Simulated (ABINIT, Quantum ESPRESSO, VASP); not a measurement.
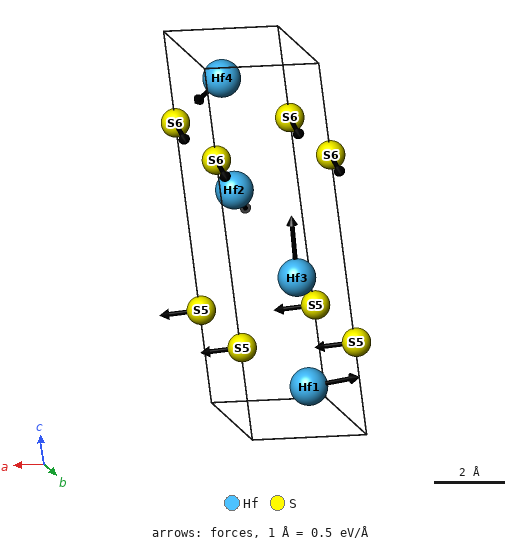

Hf2S (6 atoms) with its atoms moved off their places at random, by some hundredths of an ångström. The arrows are the forces from Quantum ESPRESSO (SSSP 1.3 efficiency). The parent cell is a structure listed in the Materials Project. It needn't be the stable form of this composition.

```
Hf S
1.0
     3.37427    0.00000    0.00000
    -1.68714    2.92221    0.00000
     0.00000    0.00000   11.71741
Hf S
4 2
Direct
  0.34133 0.65976 0.10036
  0.66935 0.34297 0.60221
  0.32641 0.66904 0.39462
  0.65348 0.33976 0.90242
  0.98357 0.99616 0.24823
  0.99348 0.98250 0.75179
```

The same cell was run in three programs or potential sets. Alike in all runs: functional PBE; k mesh 9 × 9 × 3 on the run's cell of 6 atoms; occupations fermi-dirac, width 0.05 eV; no spin polarisation; no spin-orbit coupling. The table gives the size of the force on four of the six atoms, with the net force on the cell removed.

| program | force on Hf1 (eV/Å) | force on Hf3 (eV/Å) | force on Hf4 (eV/Å) | force on S6 (eV/Å) |
| --- | --- | --- | --- | --- |
| Quantum ESPRESSO (SSSP 1.3 efficiency) | 0.555 | 0.676 | 0.651 | 0.597 |
| VASP (PBE potentials, release 64 Hf_pv, S) | ? | ? | ? | ? |
| ABINIT (JTH PAW PBE v2.0) | 0.558 | 0.656 | 0.658 | 0.604 |

Q: Estimate the row of VASP (PBE potentials, release 64 Hf_pv, S).

A: 0.554 eV/Å on Hf1, 0.654 eV/Å on Hf3, 0.655 eV/Å on Hf4 and 0.596 eV/Å on S6. The medians of the other rows are 0.557, 0.666, 0.655, 0.601 eV/Å.

Q: How well do the programs agree?

A: The force on Hf4 spans 0.651 to 0.658 eV/Å. Against the median force vectors, the rows deviate by 0.006 eV/Å rms as a rule, and Quantum ESPRESSO (SSSP 1.3 efficiency) most, by 0.013 eV/Å. With one functional throughout, the spread comes from potentials, basis sets and numerical settings. Deviations count direction as well as size.

Wall-clock times with 6 atoms in the input: PBE single point in Quantum ESPRESSO, 16 min on one thread of Arm Neoverse V1. Each time covers all that its run computed. The hosts were shared with other jobs. The version of Quantum ESPRESSO was 7.5.
